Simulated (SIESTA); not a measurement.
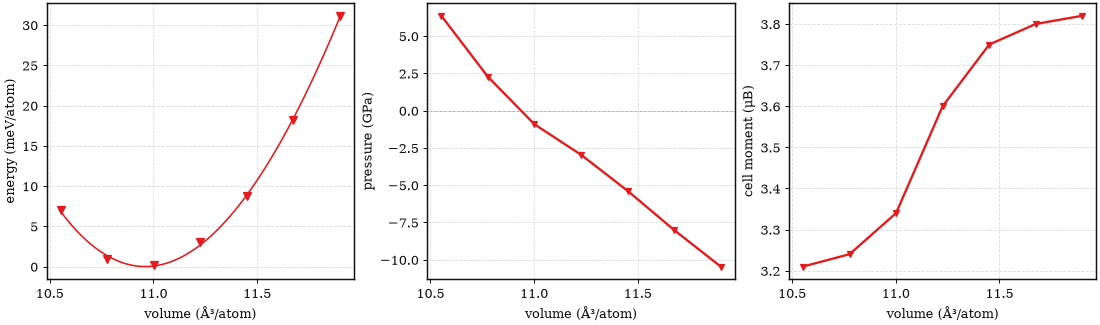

The figure shows the energy, pressure and cell moment against volume for SrFeO₃, space group Pm-3m (No. 221).

Cell as given: a = 3.829 Å, b = 3.829 Å, c = 3.829 Å, α = 90.00°, β = 90.00°, γ = 90.00°; 5 atoms.

Method: DFT in numerical atomic orbitals with pseudopotentials, collinear spins; energies at scaled volumes of the given cell, shape and fractions fixed, counted from the fit's minimum, third-order Birch-Murnaghan fit (SIESTA 5.4.2). Level: PBEsol, collinear spin.

k mesh 7×7×7; occupations Fermi–Dirac; smearing width 0.05 eV; potentials PseudoDojo 0.4 standard, converted to PSML, two zetas on semicore shells; program settings basis DZP, mesh cutoff 800 Ry.

What equilibrium volume and bulk modulus follow from the curve?

A third-order Birch–Murnaghan fit gives V0 = 10.96 Å³/atom, B0 = 138 GPa.

What does the pressure do across the range?

It falls from 6.36 GPa at volume 10.55 Å³/atom to −10.46 GPa at 11.90 Å³/atom, and changes sign near 10.94 Å³/atom.

What does the cell moment do across the range?

It rises from 3.21 μB at volume 10.55 Å³/atom to 3.82 μB at 11.90 Å³/atom.

Caveats: mulliken charges of long orbitals; short basis over semicore shells.

Wall time of the runs with 5 atoms in the input: PBEsol single point (7 runs), 2.8 to 7.1 min each; PBEsol equation of state, 30 min. They ran on one thread of Intel Xeon 6975P-C (Granite Rapids) or Intel Xeon Platinum 8375C (Ice Lake). This isn't a like-for-like benchmark. The hosts were shared, so the times are rough.
